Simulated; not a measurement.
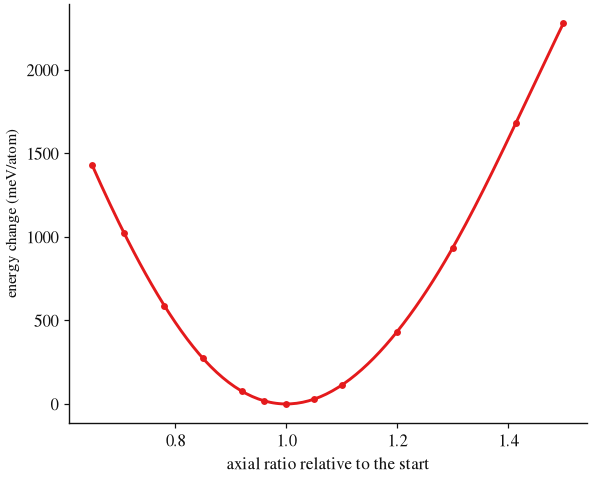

The figure shows the energy change against relative axial ratio for C, space group Fd-3m (No. 227).

The given structure:
```yaml
crystal:
  lattice:
    - [0.00000, 1.78014, 1.78014]
    - [1.78014, 0.00000, 1.78014]
    - [1.78014, 1.78014, 0.00000]
  atoms:
    - { symbol: C, position: [0.50000, 0.50000, 0.50000] }
    - { symbol: C, position: [0.75000, 0.75000, 0.75000] }
```

Method: deformation of a crystal at fixed volume, lengths along the axis scaled against those across it, fractional coordinates fixed, by plane-wave density functional theory with PAW datasets, free energies less that of the undisturbed cell, pressure positive in compression; scalar-relativistic. Level: r2SCAN, no spin polarisation.

```tsv
setting	value
wave cutoff	500 eV
k mesh	12×12×12
occupations	Gaussian
smearing width	0.05 eV
k shift	(0, 0, 0) (mesh steps)
start	relaxed
path	tetragonal
axis direction	(0, 0, 1) (Cartesian unit vector)
```

From this curve and the settings, what does the calculation give for the pressure and gap on the k mesh at the same points?

The pressure goes from 2.2 GPa at relative axial ratio 0.650 to 12.3 GPa at 1.500, not monotonically, with a low of 0.0 GPa at 1.000. The gap on the k mesh is closed at 5 of the 13 points and is largest, 4.385 eV, at 1.000.

| axial ratio relative to the start | pressure (GPa) | gap on the k mesh (eV) |
| --- | --- | --- |
| 0.650 | 2.2 | 0.000 |
| 0.707 | 1.9 | 0.000 |
| 0.780 | 1.5 | 0.000 |
| 0.850 | 0.8 | 0.341 |
| 0.920 | 0.2 | 2.243 |
| 0.960 | 0.1 | 3.312 |
| 1.000 | 0.0 | 4.385 |
| 1.050 | 0.1 | 3.736 |
| 1.100 | 0.4 | 3.128 |
| 1.200 | 1.9 | 1.998 |
| 1.300 | 4.5 | 0.933 |
| 1.414 | 8.8 | 0.000 |
| 1.500 | 12.3 | 0.000 |

Note: gap closes along the scan on a mesh chosen for the insulator.

Cost: 13 of the runs behind this (r2SCAN single point; inputs of 2 atoms) needed 0.81 to 1.7 s of wall time each (median 1.3 s), on one thread of Intel Xeon 6975P-C (Granite Rapids). Launch command: `dft run input.yaml --threads 1 --pin off --max-ram 2560MiB --backend cpu --events-out ev --progress --plain --runs-dir out`. The hosts were shared, and the program was a development build.
